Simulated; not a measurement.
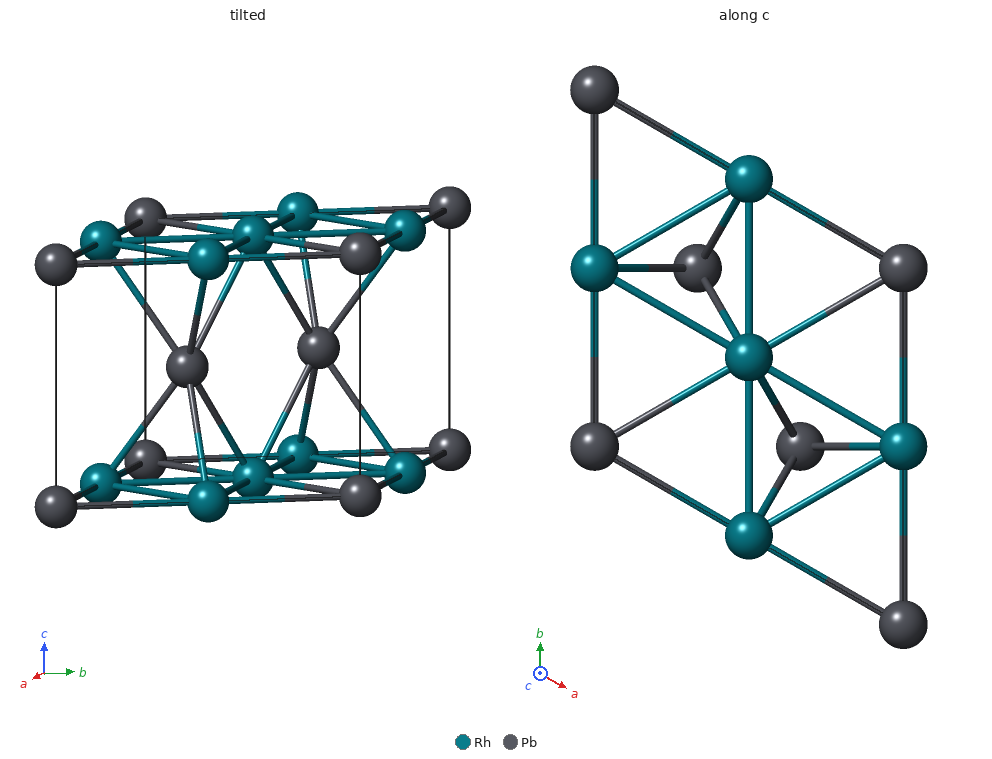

The structure above is drawn in ball-and-stick style and viewed slightly off an axis and along the c axis. Atoms at the boundary of the conventional unit cell (the box) are drawn once for each face, edge or corner they touch.

RhPb, space group P6/mmm (No. 191), a = 5.756 Å, b = 5.756 Å, c = 4.514 Å, α = 90.00°, β = 90.00°, γ = 120.00°. The structure was taken from a structure as deposited in the Crystallography Open Database. Earlier steps of the study, as a rule a relaxation of our own, may have changed the cell and positions, so they can lie some per cent off the listed ones. It was run through an electronic-structure code as a DFT input.

This one geometry was computed with an electronic-structure code (DFT, plane waves, PAW) at four levels of theory: PBEsol, PBE with spin-orbit coupling, LDA and r2SCAN.

Question: Which level gives the highest pressure at this volume, and what does that say about its equilibrium volume?

Answer: Highest: PBE with spin-orbit coupling (-0.4 GPa), which points to the largest equilibrium volume. Lowest, with the smallest volume: LDA (-8.5 GPa). Levels within 0.5 GPa of each other can't be told apart.

Question: How does the band gap change with the level of theory?

Answer: All levels give a metal.

Question: Collect the results in a table.

Answer:
| level | cutoff (eV) | k-mesh of the run's cell | gap (eV) | pressure (GPa) |
| --- | --- | --- | --- | --- |
| PBEsol | 420 | 6×6×6 | metal | -5.5 |
| PBE with spin-orbit coupling | 420 | 6×6×6 | metal | -0.4 |
| LDA | 420 | 6×6×6 | metal | -8.5 |
| r2SCAN | 500 | 6×6×6 | metal | -3.4 |

Gaps are taken on the k-mesh, the band path or extra points of each run.

Wall time of the runs with 6 atoms in the input: LDA single point, 3.9 s; PBEsol single point, 4 s; r2SCAN single point, 8.7 s; PBE single point with spin-orbit coupling, 40 s. They ran on 4 threads of Arm Neoverse V2. Launch command: `dft run input.yaml --threads 4 --pin off --max-ram 7168MiB --backend cpu --events-out ev --progress --plain --runs-dir out`. The times give a sense of scale, and aren't a controlled comparison. The hosts were shared with other jobs. The program was a development build.
